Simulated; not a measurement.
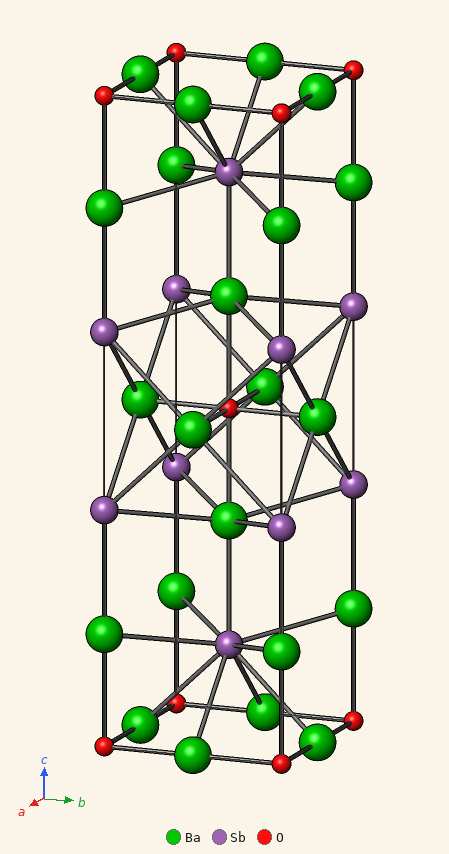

An orthographic ball-and-stick view of the structure, slightly off an axis. The conventional unit cell is drawn as a box.

Question: Find the formula by counting the atoms in the cell.

Answer: Ba$_{4}$Sb$_{2}$O. The cell holds 8 Ba, 4 Sb, 2 O, counting shared atoms by their share.

Question: Identify the Bravais lattice.

Answer: Body-centred tetragonal.

Question: Identify the space group.

Answer: I4/mmm (No. 139), with Ba on 4e, Ba on 4c, Sb on 4e and O on 2a.

Question: To which atoms is each Sb bonded?

Answer: Each Sb has nine Ba.

Question: How many neighbours does O have, and of what kind?

Answer: Each O has six Ba in a distorted octahedral arrangement.

Question: In how many dimensions do the bonds extend?

Answer: The bonds build a three-dimensional framework.

Provenance: a structure as deposited in the Crystallography Open Database. Earlier steps of the study may have refined or changed the cell and positions. It was run through an electronic-structure code as a DFT input.

Timing: a run of the PBE single point behind this (7 atoms in its input) took 12 s (wall time) on 4 threads of Arm Neoverse N1, with a peak memory of 0.76 GiB. The host was shared with other jobs. The program was a development build.
